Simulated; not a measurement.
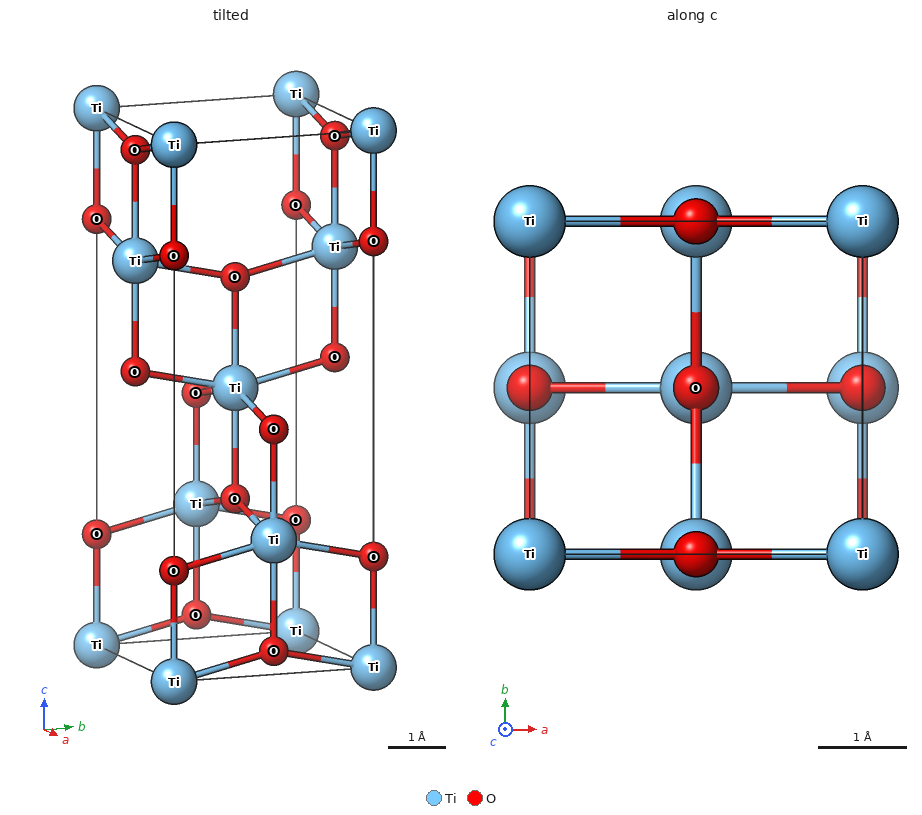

Drawn in the ball-and-stick manner and seen slightly off an axis and along the c axis. Thin lines show the conventional unit cell, with boundary atoms drawn in all their periodic places. Cell: a = 3.80 Å, b = 3.80 Å, c = 9.70 Å, α = 90.00°, β = 90.00°, γ = 90.00°.

Provenance: a measured structure from the Crystallography Open Database. Earlier steps of the study, as a rule a relaxation of our own, may have changed the cell and positions, so they can lie some per cent off the listed ones. A calculation with the program used it as input.

Q: Characterise what is shown.

A: The formula is TiO2. The atoms follow space group I4_1/amd (No. 141); the Bravais lattice is body-centred tetragonal. The structure is of the kind named anatase. In the cell are 4 Ti, 8 O, which makes 4 formula units. Each Ti has six O at about 1.9 to 2.0 Å. The O atoms are each bonded to three Ti at about 1.9 to 2.0 Å. Some metal-metal contacts may not be counted. The bonds build a three-dimensional framework.

Results below were computed with an electronic-structure code, DFT PBE, scalar-relativistic, plane waves, PAW; the settings were plane-wave cutoff 420 eV, k-points about 0.23 Å⁻¹ apart, Gaussian smearing of 0.02 eV, no spin polarisation.

Q: What is the band gap, if any?

A: A semiconductor at this level, with a gap of 2.12 eV, indirect.

Q: What net charge does each kind of atom have (Bader)?

A: Ti +2.28 e; O -1.14 e.

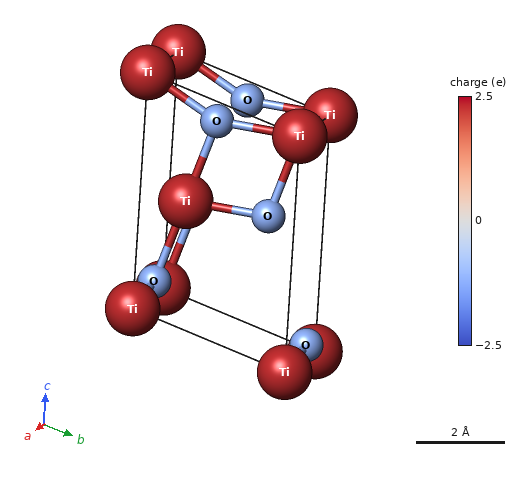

The atoms coloured by those charges. The run's cell of 6 atoms is drawn in a reduced setting, so axes and origin can differ from the first picture.

Q: Are forces and stress small enough to call this relaxed?

A: Yes. All forces vanish to within 0.01 eV/Å. The pressure is 0.0 GPa, close to zero.

A run of the PBE single point behind this (6 atoms in its input) took 83 s of wall time on 2 threads of Intel Xeon at 2.7 GHz, with a peak memory of 0.72 GiB. The command was `dft run input.yaml --threads 2 --pin off --max-ram 5120MiB --backend cpu --events-out ev --progress --plain --runs-dir out`. The host was shared, and the program was a development build.
